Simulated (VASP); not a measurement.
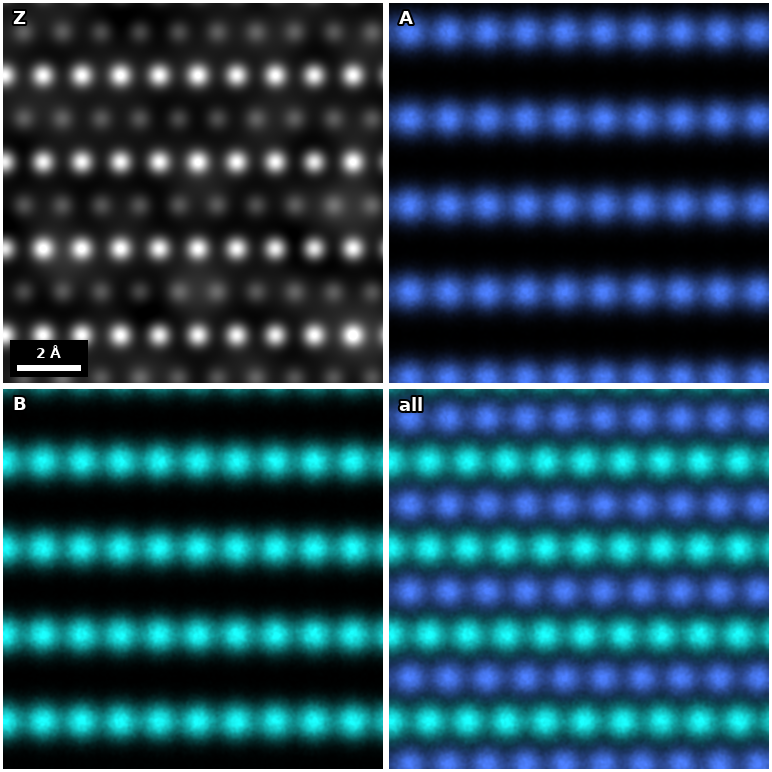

GaP (F-43m, No. 216) along [210]. Panel Z: Simulation: incoherent imaging, intensity Z^1.7 per atom, probe width 0.56 Å, thin sample. The speckle of an amorphous layer was added. The other panels are simulated element maps (the number of atoms of one element along the beam, blurred by 0.9 Å, with counting noise; each on its own scale, no channelling); the last overlays them. Model: the geometry relaxed with VASP Kohn-Sham DFT of a periodic cell, TPSSh, VASP PAW PBE potentials, recommended in VASP.

```
Ga P
1.0
     5.47030    0.00000    0.00000
     0.00000    5.47030    0.00000
     0.00000    0.00000    5.47030
Ga P
4 4
Direct
  0.00000 0.00000 0.00000
  0.00000 0.50000 0.50000
  0.50000 0.00000 0.50000
  0.50000 0.50000 0.00000
  0.25000 0.25000 0.25000
  0.25000 0.75000 0.75000
  0.75000 0.25000 0.75000
  0.75000 0.75000 0.25000
```

### Which element does each lettered map show?

A: P, B: Ga. The projected cell (1.22 × 2.74 Å, 90°) holds 2 columns: 1 of Ga and 1 of P. No column is shared by two of the mapped elements.

The TPSSh cell relaxation behind this (2 atoms in its input) took 15 min of wall time on one MPI rank of AMD EPYC 9R14 (Zen 4). Command: `mpirun -np 1 vasp_std > vasp.out`. The host was shared with other jobs, which can slow a run.
